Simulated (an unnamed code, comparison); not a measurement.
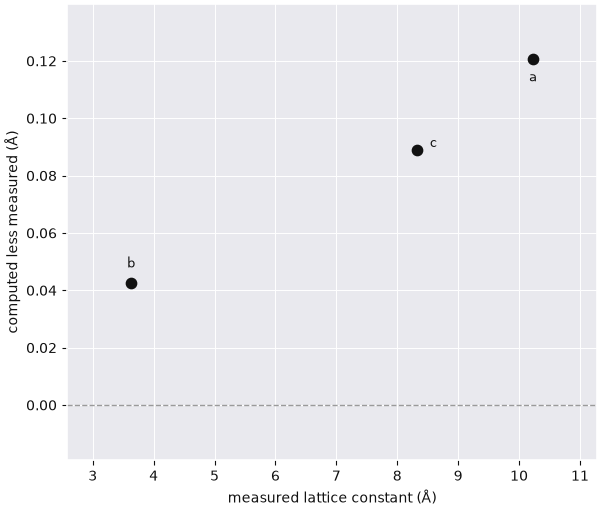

How it was computed, with the unnamed code: density functional and related methods for the ideal system with static nuclei, beside a published experiment.

- measurement temperature: 300 K
- method: PBE
- wave cutoff: 420 eV
- k mesh: 10x10x6

Figure. Comparison of calculated and measured values of the lattice constant for NbSb₂ (monoclinic marcasite-type), space group C2/m (No. 12). The deviations are plotted against the measured values.

The measurement: powder XRD, Rietveld; ceramic.

The mean deviation, computed less measured, is 0.08 Å and the mean absolute deviation 0.08 Å; every computed value is too high. The largest miss is that of a: 10.35 computed against 10.23 Å measured. The values, computed (measured): a 10.35 (10.23); b 3.67 (3.63); c 8.42 (8.33).

Notes kept with the whole set of runs made for this paper; some concern runs or levels that aren't shown here:
- Cells, moduli and phonons were computed without spin-orbit coupling.

Time and hardware: 7 of the runs behind this (unnamed code; inputs of 6 atoms) needed 5.9 s to 6.5 min of wall time each (median 2.8 min), on 4 to 8 threads of Intel Xeon at 2.7 GHz (where recorded). Some hosts were shared, and the unnamed code was a development build.
